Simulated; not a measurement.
**Rb3AuO: density, localisation and related maps**

Input file:

```
crystal:
  lattice:
    - [5.614573078, 0.0, 0.0]
    - [0.0, 5.614573078, 0.0]
    - [0.0, 0.0, 5.614573078]
  atoms:
    - { symbol: Rb, position: [0.5, 0.5, 0.0] }
    - { symbol: Rb, position: [0.0, 0.5, 0.5] }
    - { symbol: Rb, position: [0.5, 0.0, 0.5] }
    - { symbol: Au, position: [0.0, 0.0, 0.0] }
    - { symbol: O, position: [0.5, 0.5, 0.5] }
basis:
  ecutwfc: 500
kpoints:
  mp_grid: { grid: [8, 8, 8] }
hamiltonian:
  xc: r2scan
scf:
  occupations: { method: gaussian, width: 0.01 }
output:
  forces: true
  stress: true
  eigenvalues: true
  write_density: true
  write_potential: true
  elf: true
  volumetric_format: npy
```

Run with:

```sh
dft run input.yaml --threads 1 --pin off --max-ram 2560MiB --backend cpu --events-out ev --progress --plain --runs-dir out
```

Below, planes, directions and counts refer to the conventional cell (a = 5.61 Å, b = 5.61 Å, c = 5.61 Å, α = 90.00°, β = 90.00°, γ = 90.00°).

Space group Pm-3m; changed on purpose from its base cell (volume × 1.06).

Level of theory: DFT r2SCAN, scalar-relativistic, plane waves, PAW.

In a PAW calculation such maps are meaningful between the atoms, not at the nuclei.

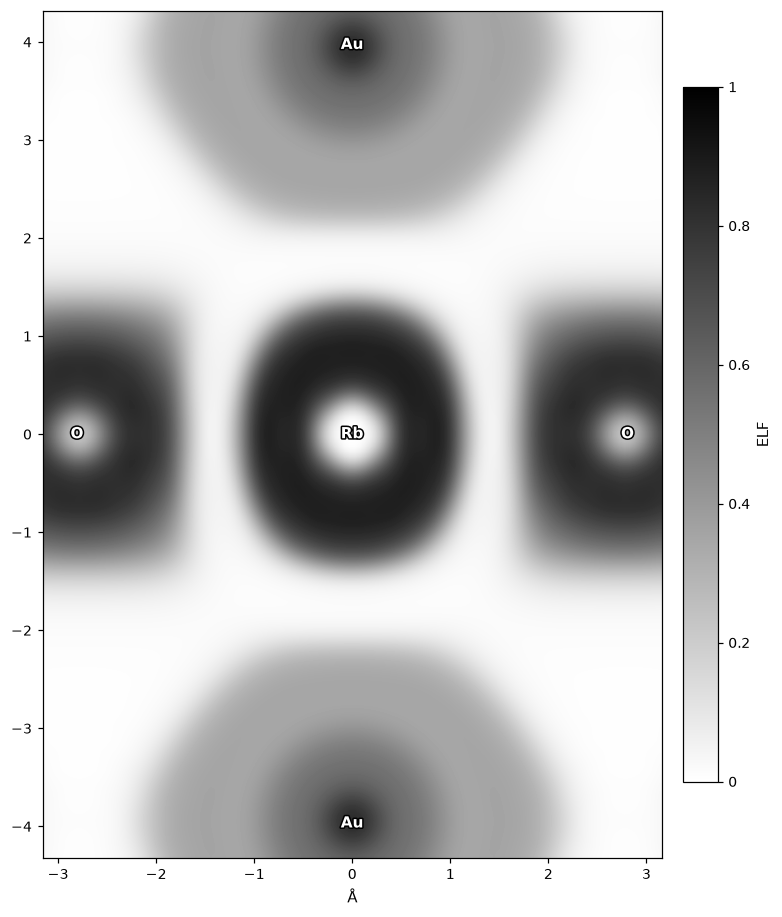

Figure 1. ELF on the (011̄) plane of the conventional cell.

Interpret the plot.

- The section cuts through Rb, Au and O sites.
- Rb–O (2.81 Å): the ELF is about 0.05 at the midpoint: an ionic contact with no shared pair.
- Rb–Au (3.97 Å): the ELF is about 0.05 at the midpoint: no shared electron pair shows on this line.
- The features right at Rb and Au lie inside the PAW spheres, where the map follows smoothed inner orbitals and isn't to be read closely.

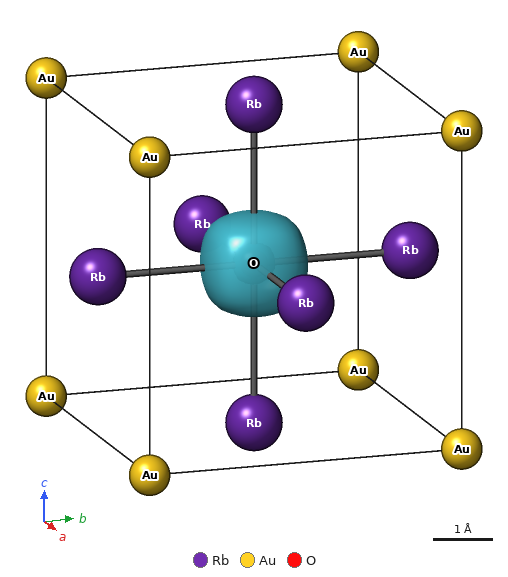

Figure 2. Isosurface of the electron localisation function at 0.7 (cyan), seen slightly off an axis. Only the valence region is drawn (cores and ρ < 0.01 e/Å³ removed). Sticks mark near contacts.

Where are the electrons localised?

The surface consists of one region wrapped around O (its valence shell), counted in one cell of 5 atoms. Any copies at cell faces, edges or corners count once.

Metal or insulator at this level of theory?

It is gapped, with a Kohn–Sham gap of 0.37 eV on the k-point mesh (the band edges may lie off the mesh, which would make the gap smaller).

The r2SCAN single point behind this (5 atoms in its input) took 34 s of wall time on one thread of Arm Neoverse V2. The host was shared with other jobs. The program was a development build.
